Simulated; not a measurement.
**A Fermi-surface study of EuGa2 (space group P6/mmm, No. 191)**

Input

```yaml
crystal:
  lattice:
    - [4.345, 0.0, 0.0]
    - [-2.1725, 3.76288038, 0.0]
    - [0.0, 0.0, 4.52]
  atoms:
    - { symbol: Eu, position: [0.0, 0.0, 0.0], spin: 7.0 }
    - { symbol: Ga, position: [0.33333333, 0.66666667, 0.5] }
    - { symbol: Ga, position: [0.66666667, 0.33333333, 0.5] }
basis:
  ecutwfc: 420
kpoints:
  mp_grid: { grid: [12, 12, 10] }
hamiltonian:
  xc: pbesol
scf:
  occupations: { method: gaussian, width: 0.05 }
output:
  forces: true
  eigenvalues: true
  eigenstates:
    nscf_kmesh: { grid: [30, 30, 24] }
    top_band: c6
    de_dk: true
    localisation: true
  stress: true
  populations: true
checkpoint:
  write: ck
  compress: false
  write_wavefunctions: false
  write_every: 100000
magnetization:
  spin_polarized: true
```

Launched as:

```sh
dft run input.yaml --threads 1 --pin off --max-ram 3072MiB --backend cpu --events-out ev --progress --plain --runs-dir out
```

Level of theory: DFT PBEsol, scalar-relativistic, plane waves, PAW; levels and slopes on a dense k mesh at the converged density. Collinear spin polarisation. k mesh for the levels: 30×30×24. Unrelaxed database geometry (residual pressure −4 GPa).

### 1. The sheets

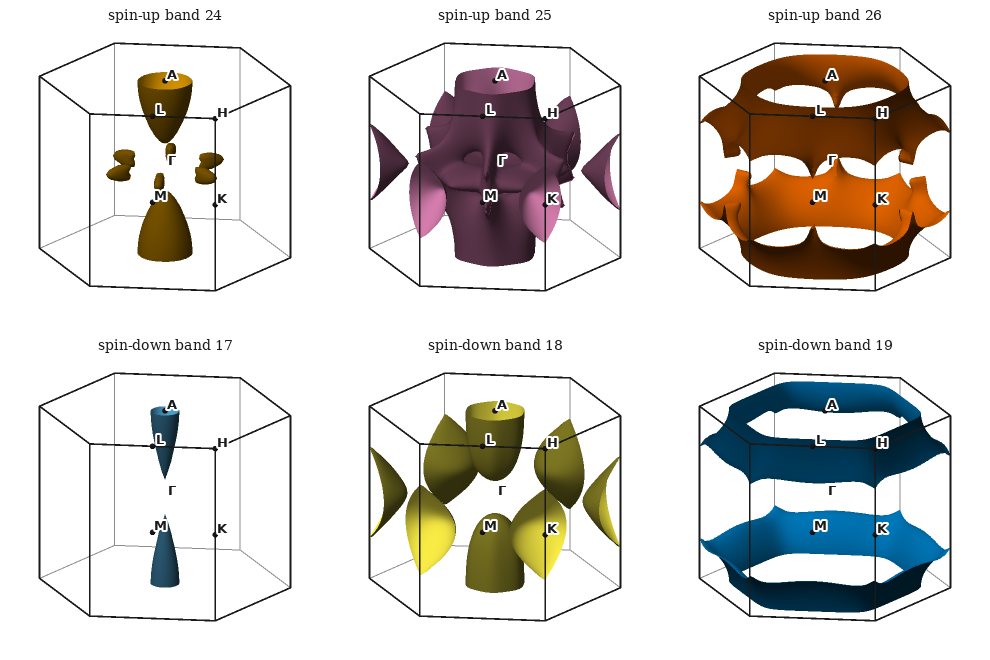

Computed Fermi surface of this crystal. Each panel holds one band. The brighter face of a sheet looks towards empty states.

> What does each sheet look like, and where are the electron and hole pockets?

Six bands cross the Fermi level; this is a three-dimensional metal.

Spin-up band 24: one hole pocket centred at A (2.3 % of the zone) and specks under 0.04 % of the zone, which the mesh doesn't resolve and which may come from the interpolation.
Spin-up band 25: two hole pockets centred at K (each 1.6 % of the zone) and one open hole tube parallel to Γ–A.
Spin-up band 26: an open sheet between a empty part that runs through the repeated zones in all directions and a filled one that does so in two.
Spin-down band 17: one hole pocket centred at A (0.62 % of the zone).
Spin-down band 18: one hole pocket centred at A (3.9 % of the zone) and two hole pockets centred at K (each 2.6 % of the zone).
Spin-down band 19: an open sheet between a empty part that runs through the repeated zones in all directions and a filled one that does so in two.
A pocket cut by a face of the zone is counted once with the part on the opposite face.
The shape of the surface of spin-up band 25 changes its kind within 0.04 eV of this level, so small parts may appear, vanish, join or separate.

> What does the calculation give for N(E_F) and the Drude plasma frequency?

The density of states at the Fermi level is 3.4 states/eV per primitive cell. The intraband plasma frequencies along the cartesian axes x, y and z of the cell as given are 3.5, 3.5 and 3.0 eV.

### 2. The two spins

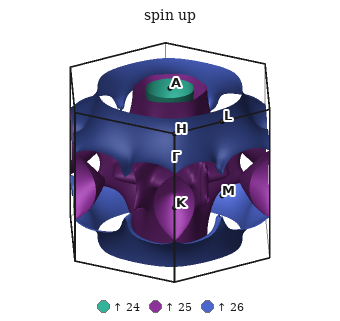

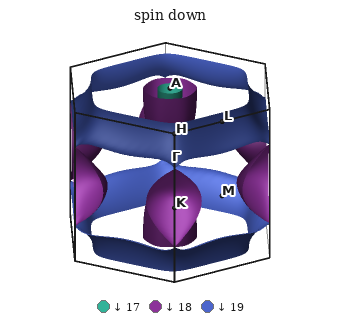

Spin-resolved Fermi surfaces of this crystal; the net moment is 6.9 μB per cell, and spin up is the majority channel.

> What is the spin polarisation of the states at the Fermi level?

Spin up has three and spin down three bands crossing, with 2.7 and 0.78 states/eV per cell, so (N↑ − N↓)/(N↑ + N↓) = 0.55.

### 3. Weight on the atoms

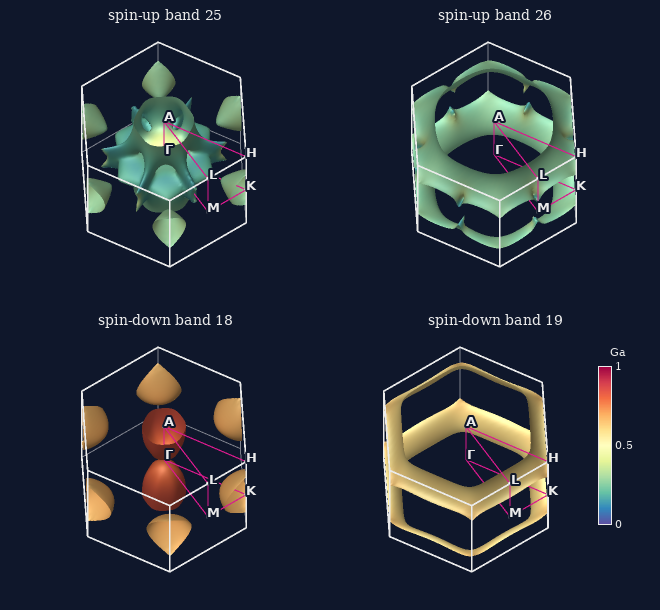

Fermi surface of this crystal (the four sheets of greatest area among six bands), coloured by the weight of the states on Ga (Voronoi cells).

> On which elements do the states at the Fermi level lie?

Spin-up band 25: Eu (76 %) and Ga (24 %). Spin-up band 26: Eu (72 %) and Ga (28 %). Spin-down band 18: Ga (73 %) and Eu (27 %). Spin-down band 19: Ga (60 %) and Eu (40 %).

### 4. Speeds

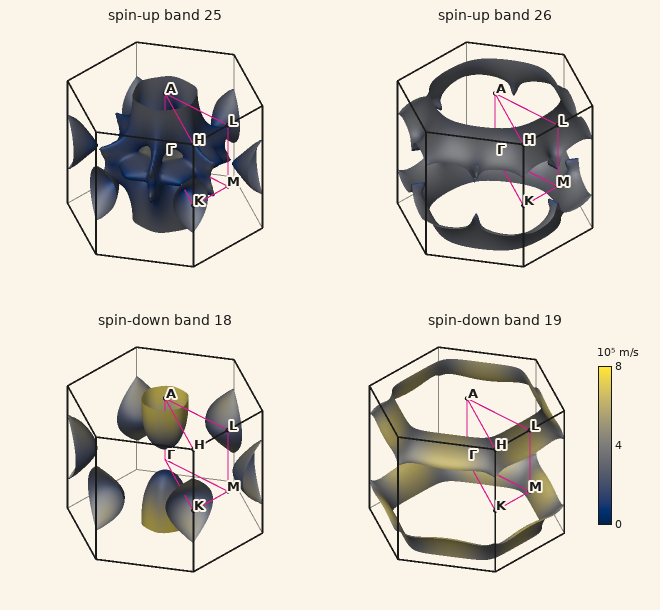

Fermi surface of this crystal (the four sheets of greatest area among six bands), coloured by the Fermi speed.

> Give the range and mean of the Fermi speed for each band.

Spin-up band 25: 0.91 to 4.1 × 10⁵ m/s over most of the sheet, 1.8 × 10⁵ m/s on average over states. Spin-up band 26: 2.8 to 3.6 × 10⁵ m/s over most of the sheet, 3.3 × 10⁵ m/s on average over states. Spin-down band 18: 1.9 to 6.9 × 10⁵ m/s over most of the sheet, 3.5 × 10⁵ m/s on average over states. Spin-down band 19: 3.5 to 6.2 × 10⁵ m/s over most of the sheet, 4.9 × 10⁵ m/s on average over states.

> Which of these bands adds most to the density of states at the Fermi level?

Spin-up band 25, with 1.8 of 3.4 states/eV per cell.

### 5. Cuts and bands

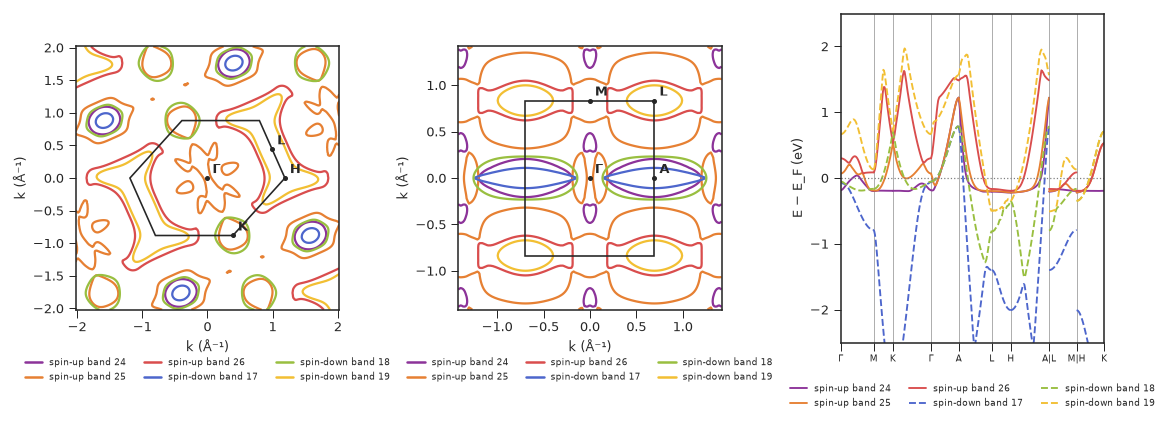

This crystal: cuts through the Fermi surface in the plane through Γ, H and L and the plane through Γ, A and M, and the bands that cross the Fermi level.

> For each band, read its level at the labelled points (eV from the Fermi level).

```csv
band,Γ,A,K,H,M,L
spin-up band 24,−0.19,+1.22,−0.19,−0.22,−0.20,−0.21
spin-up band 25,+0.07,+1.22,+0.53,−0.22,−0.19,−0.20
spin-up band 26,+0.30,+1.48,+0.53,−0.19,+0.09,−0.17
spin-down band 17,−0.05,+0.79,below,−2.01,−0.79,−1.40
spin-down band 18,−0.05,+0.79,+0.71,−0.35,−0.16,−0.80
spin-down band 19,+0.67,+1.56,+0.71,−0.35,+0.13,−0.51
```

Negative values are filled states; "above" and "below" lie outside the plotted window.

The f electrons are treated as band states by a semilocal functional, which places them too near the Fermi level in most such compounds. The run ends with a net moment of 6.9 μB a cell, the order reached from its starting moments, not necessarily the lowest. Spin-orbit coupling is left out; with Eu it can split, shift or remove sheets. Necks and pockets thinner than about two mesh steps aren't resolved, so separate pockets may in truth be joined.

Cost: 3 min on 1 thread of Intel(R) Xeon(R) Platinum 8488C (Sapphire Rapids) (shared host), peak memory 2.2 GiB.
